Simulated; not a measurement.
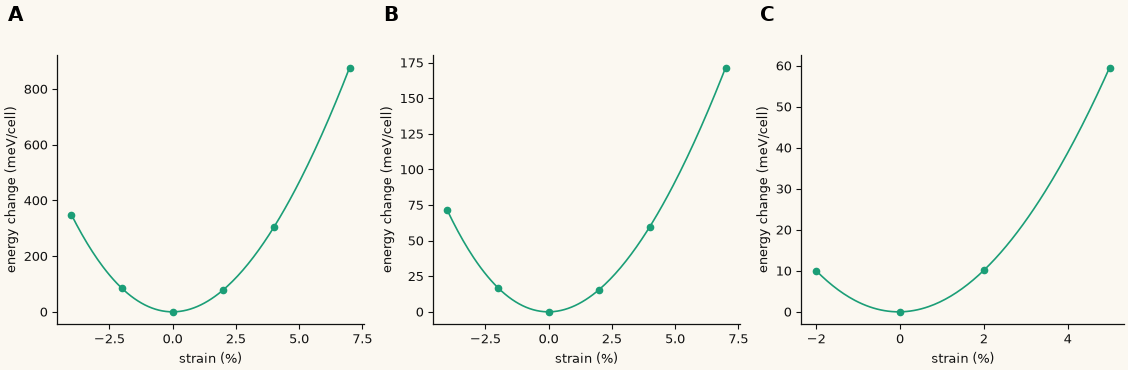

Each panel shows the energy change against strain for one of these solids: SbAs, P3m1 (No. 156), strain kind biaxial; VS₂, P-3m1 (No. 164), strain kind along x; Zr₂CO₂, P-3m1 (No. 164), strain kind biaxial.

How it was computed, with an electronic-structure code: a free-standing sheet under strain in its plane, atoms relaxed at each strain, energy counts from the given unstrained cell, stress is positive in compression, the sheet is isolated along c, plane waves with PAW datasets, Γ-centred k mesh. Level: PBE with D3(BJ), no spin polarisation.

**Match the panels to the solids.**

A is Zr₂CO₂ (energy change from 0 meV/cell to 877 meV/cell); B is SbAs (energy change from 0 meV/cell to 172 meV/cell); C is VS₂ (energy change from 0.00 meV/cell to 59.54 meV/cell).

For SbAs, limits of the calculation: odd k mesh can miss points on the zone edge; xc potential rough in thin density.

For VS₂, limits of the calculation: no spin polarisation, a magnetic state may lie lower; xc potential rough in thin density.

For Zr₂CO₂, limits of the calculation: a crossing between the sampled k points may be missed; odd k mesh can miss points on the zone edge; xc potential rough in thin density.

Wall time of the runs with 2 to 5 atoms in the input: PBE+D3(BJ) cell relaxation (3 runs), 15 to 28 s each; PBE+D3(BJ) relaxation (13 runs), 26 to 49 s each. They ran on 1 to 2 threads of Intel Xeon Platinum 8488C (Sapphire Rapids), where recorded. This isn't a like-for-like benchmark. Some hosts were shared, so the times are rough. The program was a development build.
